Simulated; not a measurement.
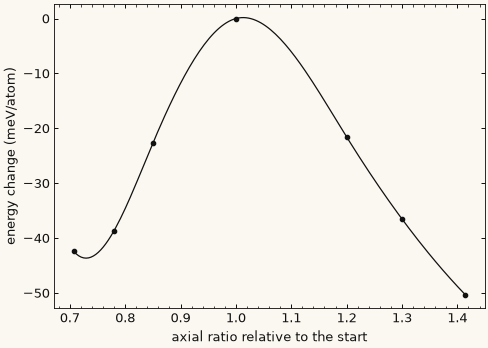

The plot gives the computed energy change against relative axial ratio.

Method: deformation of a crystal at fixed volume, lengths along the axis scaled against those across it, fractional coordinates fixed, by plane-wave density functional theory with PAW datasets, free energies less that of the undisturbed cell, pressure positive in compression; scalar-relativistic. Level: PBE with D3(BJ), no spin polarisation.

For which of these solids was it computed?
A. PbS, Fm-3m (No. 225), 26.1 Å³/atom, path axial
B. HCl, Cmc2_1 (No. 36), 19.4 Å³/atom, path axial
C. Br, Pm-3m (No. 221), 30.0 Å³/atom, path tetragonal

C, Br: energy change from −50.28 meV/atom to 0.00 meV/atom. The others give: HCl, energy change from 0.00 meV/atom to 37.97 meV/atom; PbS, energy change from 0.00 meV/atom to 80.83 meV/atom.

For Br, limits of the calculation: no spin polarisation, a magnetic state may lie lower.

For HCl, limits of the calculation: the atomic fractions, and in a volume scan the shape, are frozen while scaling, which makes layered, chain and framework solids too stiff.

For PbS, limits of the calculation: gap closes along the scan on a mesh chosen for the insulator; narrow smearing for a metal; the atomic fractions, and in a volume scan the shape, are frozen while scaling, which makes layered, chain and framework solids too stiff.

Time and hardware: 18 of the runs behind this (PBE+D3(BJ) single point; inputs of 2 to 4 atoms) took 6.3 to 16 s of wall time each (median 13 s), on one thread (processor not recorded). The program was a development build.
